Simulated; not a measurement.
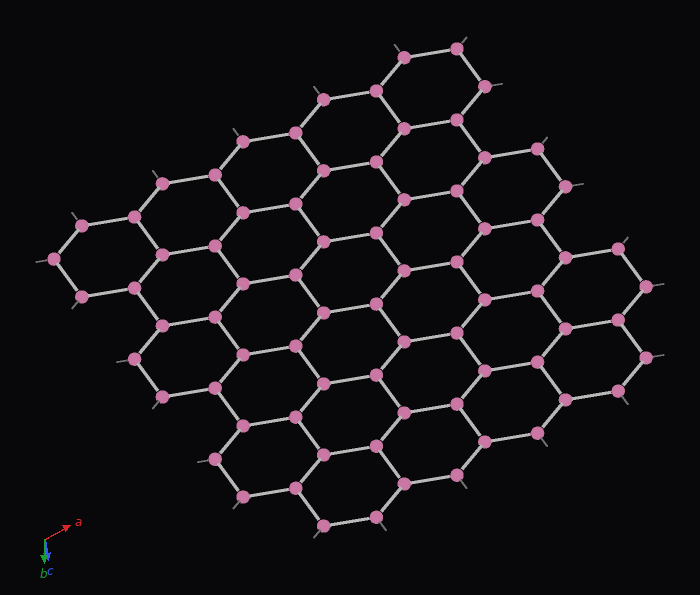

The picture shows a finite piece of the underlying net of a crystal structure, nodes on the atoms' positions. Nodes are coloured by topological kind. One layer is drawn. Short stubs are edges that leave the cut-out.

**Describe the net.**

A uninodal 3-connected, two-periodic (layers) net. It is the hcb net, known from graphene.

**Give point symbol and coordination sequence.**

6³, sequence 3, 6, 9, 12, 15.

The net was derived as follows. System SrGa2H2 (space group P-3m1, No. 164); source of the atomic positions: a calculation's input that goes back to an entry of the Crystallography Open Database (an earlier step may have relaxed or displaced it). Bonds are taken as Ga–Ga below 2.9 Å and Ga–H below 1.9 Å; Sr is left out of the net, as the electropositive filling of the structure. The graph is simplified in the usual way: terminal and isolated atoms are pruned, two-connected atoms become edges. Ga is a 3-connected node. H drops out.

Time and hardware: the PBE single point behind this (5 atoms in its input) took 15 s on one thread (processor not recorded). The program was a development build.
